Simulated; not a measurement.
**What a change does: single-point calculation on TiAu**

System: TiAu (P-6m2, 2 atoms in the cell).
Method of the first run: Kohn-Sham DFT of a periodic cell, PBEsol, all-electron LAPW, scalar-relativistic, no spin polarisation.

The structure derives from a Materials Project entry. Text and figures count atoms from 1; the logs count them from 0 in places.

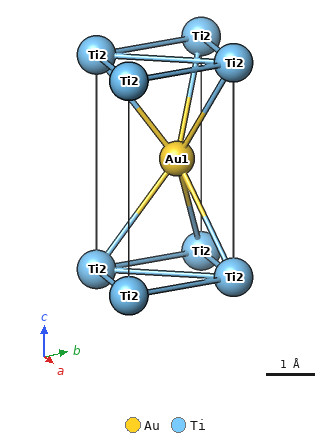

Fig. 1: The structure as given in the input (ball-and-stick view of the cell of the calculation, seen slightly off an axis; atoms are numbered from 1 in the order of the input). An atom can appear more than once, as a periodic image. Near neighbours in the periodic cell (some may lie outside the picture): Au has 6 Au at 2.99 Å and 6 Ti at 2.86 Å; Ti has 6 Au at 2.86 Å and 6 Ti at 2.99 Å.

### Input file, the first run
```yaml
crystal:
  lattice:
    - [2.9864759274, 0.0, 0.0]
    - [-1.4932379637, 2.5863640209, 0.0]
    - [0.0, 0.0, 4.554018]
  atoms:
    - { symbol: Au, position: [0.3333333333, 0.6666666667, 0.5] }
    - { symbol: Ti, position: [0.0, 0.0, 0.0] }
kpoints:
  mp_grid: { grid: [10, 10, 6] }
scf:
  occupations: { method: fermi_dirac, width: 0.05 }
hamiltonian:
  xc: pbesol
  pseudopotentials: { kind: all_electron, lapw: { basis_error: 0.001 } }
output:
  forces: true
  stress: true
  eigenvalues: true
```

Launched with:
```bash
dft run input.yaml --threads 1 --pin off --max-ram 3072MiB --backend cpu --events-out ev --progress --plain --runs-dir out
```

Hardware: 1 thread of Arm Neoverse V2, 112 GiB of memory available, shared host.

### Output, shortened to warnings, some set-up lines, iterations and results (the first run)
```
Basis set: ecut = 237.5232707094055 eV, 299 PW (Γ), exchange–correlation at level 2
Symmetry: 12 space group operations
k-points: 56 of 600 (time reversal used)
Initial density: superposition of atomic densities (chi_scale 0.1, normalization cell, long waves kept (reshape's long-wave potential 0.00 eV rms))
[...]
SCF iter   1: F=—  HF=-540292.889970 eV  |F-HF|=—  |Δ(HF+E_count)|=         —  Δρ=8.47e-2  dr2=9.25e0  ethr=1.68e-2  ⟨swp⟩=2.0  Hψ=11261  notcnv=0
SCF iter   2: F=—  HF=-540293.652291 eV  |F-HF|=—  |Δ(HF+E_count)|=   7.62e-1  Δρ=6.06e-2  dr2=3.21e0  ethr=1.68e-2  ⟨swp⟩=2.1  Hψ=5158  notcnv=0
SCF iter   3: F=—  HF=-540290.695210 eV  |F-HF|=—  |Δ(HF+E_count)|=    2.96e0  Δρ=1.51e-2  dr2=9.19e-2  ethr=1.67e-4  ⟨swp⟩=2.0  Hψ=9495  notcnv=0
SCF iter   4: F=—  HF=-540290.638996 eV  |F-HF|=—  |Δ(HF+E_count)|=         —  Δρ=1.39e-2  dr2=2.77e-1  ethr=1.67e-4  ⟨swp⟩=2.0  Hψ=5824  notcnv=0
SCF iter   5: F=—  HF=-540290.585882 eV  |F-HF|=—  |Δ(HF+E_count)|=   5.31e-2  Δρ=5.52e-3  dr2=3.44e-2  ethr=1.67e-4  ⟨swp⟩=2.0  Hψ=5499  notcnv=0
SCF iter   6: F=—  HF=-540290.575626 eV  |F-HF|=—  |Δ(HF+E_count)|=   1.03e-2  Δρ=2.55e-3  dr2=1.00e-2  ethr=6.26e-5  ⟨swp⟩=2.0  Hψ=5553  notcnv=0
SCF iter   7: F=—  HF=-540290.573561 eV  |F-HF|=—  |Δ(HF+E_count)|=   2.06e-3  Δρ=1.21e-3  dr2=1.51e-3  ethr=1.83e-5  ⟨swp⟩=2.0  Hψ=5543  notcnv=0
SCF iter   8: F=—  HF=-540290.573212 eV  |F-HF|=—  |Δ(HF+E_count)|=   3.48e-4  Δρ=3.61e-4  dr2=4.83e-5  ethr=2.75e-6  ⟨swp⟩=2.0  Hψ=5546  notcnv=0
SCF iter   9: F=—  HF=-540290.573219 eV  |F-HF|=—  |Δ(HF+E_count)|=   6.95e-6  Δρ=1.85e-4  dr2=3.08e-5  ethr=8.78e-8  ⟨swp⟩=2.0  Hψ=5546  notcnv=0
SCF iter  10: F=—  HF=-540290.573213 eV  |F-HF|=—  |Δ(HF+E_count)|=   6.55e-6  Δρ=5.48e-5  dr2=2.17e-6  ethr=5.60e-8  ⟨swp⟩=2.0  Hψ=5546  notcnv=0
SCF iter  11: F=-540290.573212 eV  HF=-540290.573212 eV  |F-HF|=1.05e-9  |Δ(HF+E_count)|=   6.38e-7  Δρ=1.32e-5  dr2=4.68e-8  ethr=3.95e-9  ⟨swp⟩=2.0  Hψ=5546  notcnv=0
SCF 1 converged in 11 iterations: F = -540290.573212 eV  dr2 = 4.68e-8
SCF converged after 11 iterations
Free energy (F): -540290.573212 eV
Harris-Foulkes:  -540290.573212 eV  (|F-HF|=1.05e-9)
Internal energy: -540290.545612 eV  (E = F + TS)
E sigma→0 (E₀):  -540290.559412 eV
Entropy (-TS):   -0.027600 eV (-13.800 meV/atom)
Fermi energy:    18.990995 eV
--- Per-component energies (eV) ---
  E_band       = -4221.423216
  E_kinetic    = 612728.132604
  E_xc         = -10891.873688
  E_electrostatic = -1142126.804528  (all electrons and nuclei)
  E_smearing   = -0.027600  (= −TS)
  E_closure    = 0.000000  (closes the sum)
  E_atoms      = -540279.110163  (free atoms, spherical and without spin; not in F)
  Σ components = -540290.573212   (vs F -540290.573212, Δ=0.00e0)
  Basis errors (estimates in eV, not in F): energy 2.1e-4 per atom: plane waves 1.6e-4 (8.4e-5 summed), levels above the bands 7.5e-60, relativity 1.0e-8, radial functions 4.7e-5, core shells 8.6e-8; eigenvalues (radial functions only) 9.2e-7; not estimated: angular momenta, meshes, grids; target …
--- Forces (eV/Å), atoms counted from 1 ---
  atom   1  Au     0.00000000     0.00000000     0.00000000
  atom   2  Ti     0.00000000     0.00000000     0.00000000
  max |Σ_I F_I| component: 2.89e-17 eV/Å
--- Stress (GPa, compression-positive) ---
       -7.112141       0.000000       0.000000
        0.000000      -7.112141       0.000000
        0.000000       0.000000      -7.618121
  P = ⅓ Tr σ = -7.2808 GPa (-72.808 kbar)
```

The second run used a changed input.

### The two runs side by side

| quantity | the first run | the second run |
| --- | --- | --- |
| outcome | converged | converged |
| free energy per atom (eV) | −270145.2866 | −270062.5312 |
| energy per atom, smearing taken to zero (eV) | −270145.2797 | −270062.5243 |
| gap on the mesh (eV) | 0.00 | 0.00 |
| pressure (GPa) | −7.28 | −11.36 |
| largest force (eV/Å) | 0.000 | 0.000 |
| SCF iterations | 11 | 11 |
| irreducible k-points | 56 | 56 |
| plane waves at Γ | 299 | 299 |
| wall time (shared host) | 34 s | 34 s |

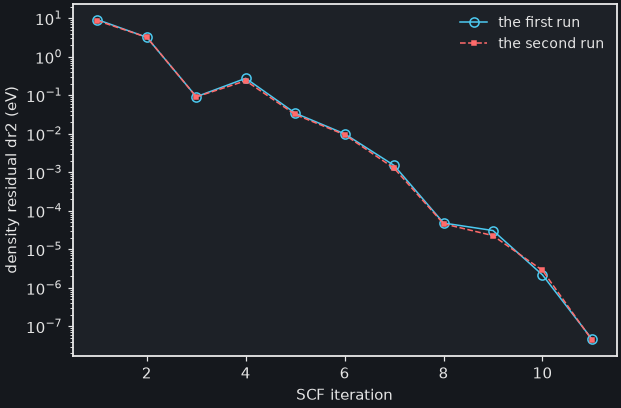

Fig. 2: Convergence of the two runs: density residual dr2 against the SCF iteration. The first run takes 11 iterations in all, and the second run takes 11.

Which change of the input explains these differences?

The change (lines with − go, lines with + come):
```diff
-  xc: pbesol
+  xc: lda
```

The total energies belong to different methods, so their difference says nothing on which is more stable or more accurate. The pressure goes from −7.28 to −11.36 GPa. The functional changes from PBEsol to LDA. Along LDA, PBEsol, PBE and RPBE the binding weakens and the preferred volume grows, so the same cell is under more pressure with the later ones. The number of SCF iterations is the same.

### Output, shortened to warnings, some set-up lines, iterations and results (the second run)
```
Basis set: ecut = 237.39807408390263 eV, 299 PW (Γ), exchange–correlation at level 2
Symmetry: 12 space group operations
k-points: 56 of 600 (time reversal used)
Initial density: superposition of atomic densities (chi_scale 0.1, normalization cell, long waves kept (reshape's long-wave potential 0.00 eV rms))
[...]
SCF iter   1: F=—  HF=-540127.265896 eV  |F-HF|=—  |Δ(HF+E_count)|=         —  Δρ=8.19e-2  dr2=8.67e0  ethr=1.58e-2  ⟨swp⟩=2.0  Hψ=11267  notcnv=0
SCF iter   2: F=—  HF=-540128.089553 eV  |F-HF|=—  |Δ(HF+E_count)|=   8.24e-1  Δρ=6.06e-2  dr2=3.22e0  ethr=1.58e-2  ⟨swp⟩=2.1  Hψ=5159  notcnv=0
SCF iter   3: F=—  HF=-540125.194483 eV  |F-HF|=—  |Δ(HF+E_count)|=    2.90e0  Δρ=1.54e-2  dr2=9.13e-2  ethr=1.66e-4  ⟨swp⟩=2.0  Hψ=9484  notcnv=0
SCF iter   4: F=—  HF=-540125.121357 eV  |F-HF|=—  |Δ(HF+E_count)|=         —  Δρ=1.29e-2  dr2=2.39e-1  ethr=1.66e-4  ⟨swp⟩=2.0  Hψ=5825  notcnv=0
SCF iter   5: F=—  HF=-540125.073596 eV  |F-HF|=—  |Δ(HF+E_count)|=   4.78e-2  Δρ=5.21e-3  dr2=3.18e-2  ethr=1.66e-4  ⟨swp⟩=2.0  Hψ=5457  notcnv=0
SCF iter   6: F=—  HF=-540125.064746 eV  |F-HF|=—  |Δ(HF+E_count)|=   8.85e-3  Δρ=2.49e-3  dr2=9.47e-3  ethr=5.78e-5  ⟨swp⟩=2.0  Hψ=5554  notcnv=0
SCF iter   7: F=—  HF=-540125.062738 eV  |F-HF|=—  |Δ(HF+E_count)|=   2.01e-3  Δρ=1.14e-3  dr2=1.28e-3  ethr=1.72e-5  ⟨swp⟩=2.0  Hψ=5540  notcnv=0
SCF iter   8: F=—  HF=-540125.062424 eV  |F-HF|=—  |Δ(HF+E_count)|=   3.14e-4  Δρ=3.46e-4  dr2=4.62e-5  ethr=2.33e-6  ⟨swp⟩=2.0  Hψ=5546  notcnv=0
SCF iter   9: F=—  HF=-540125.062425 eV  |F-HF|=—  |Δ(HF+E_count)|=   1.46e-6  Δρ=1.62e-4  dr2=2.27e-5  ethr=8.41e-8  ⟨swp⟩=2.0  Hψ=5546  notcnv=0
SCF iter  10: F=—  HF=-540125.062421 eV  |F-HF|=—  |Δ(HF+E_count)|=   4.39e-6  Δρ=5.95e-5  dr2=2.84e-6  ethr=4.12e-8  ⟨swp⟩=2.0  Hψ=5546  notcnv=0
SCF iter  11: F=-540125.062420 eV  HF=-540125.062420 eV  |F-HF|=3.73e-9  |Δ(HF+E_count)|=   9.14e-7  Δρ=1.27e-5  dr2=4.42e-8  ethr=5.16e-9  ⟨swp⟩=2.0  Hψ=5546  notcnv=0
SCF 1 converged in 11 iterations: F = -540125.062420 eV  dr2 = 4.42e-8
SCF converged after 11 iterations
Free energy (F): -540125.062420 eV
Harris-Foulkes:  -540125.062420 eV  (|F-HF|=3.73e-9)
Internal energy: -540125.034774 eV  (E = F + TS)
E sigma→0 (E₀):  -540125.048597 eV
Entropy (-TS):   -0.027646 eV (-13.823 meV/atom)
Fermi energy:    18.796939 eV
--- Per-component energies (eV) ---
  E_band       = -4230.927587
  E_kinetic    = 612422.284459
  E_xc         = -10724.685301
  E_electrostatic = -1141822.633932  (all electrons and nuclei)
  E_smearing   = -0.027646  (= −TS)
  E_closure    = 0.000000  (closes the sum)
  E_atoms      = -540112.780285  (free atoms, spherical and without spin; not in F)
  Σ components = -540125.062420   (vs F -540125.062420, Δ=0.00e0)
  Basis errors (estimates in eV, not in F): energy 2.0e-4 per atom: plane waves 1.6e-4 (8.4e-5 summed), levels above the bands 7.1e-60, relativity 4.3e-9, radial functions 3.9e-5, core shells 8.8e-8; eigenvalues (radial functions only) 9.2e-7; not estimated: angular momenta, meshes, grids; target …
--- Forces (eV/Å), atoms counted from 1 ---
  atom   1  Au     0.00000000     0.00000000     0.00000000
  atom   2  Ti    -0.00000000     0.00000000     0.00000000
  max |Σ_I F_I| component: 4.39e-17 eV/Å
--- Stress (GPa, compression-positive) ---
      -10.947925      -0.000000       0.000000
        0.000000     -10.947925       0.000000
        0.000000       0.000000     -12.189087
  P = ⅓ Tr σ = -11.3616 GPa (-113.616 kbar)
```

For both runs: Spin–orbit coupling is left out, which matters for Au. For the first run: The cell is under a tension of 7.3 GPa at this level, so it is not at its volume of zero pressure. For the second run: The cell is under a tension of 11.4 GPa at this level, so it is not at its volume of zero pressure.
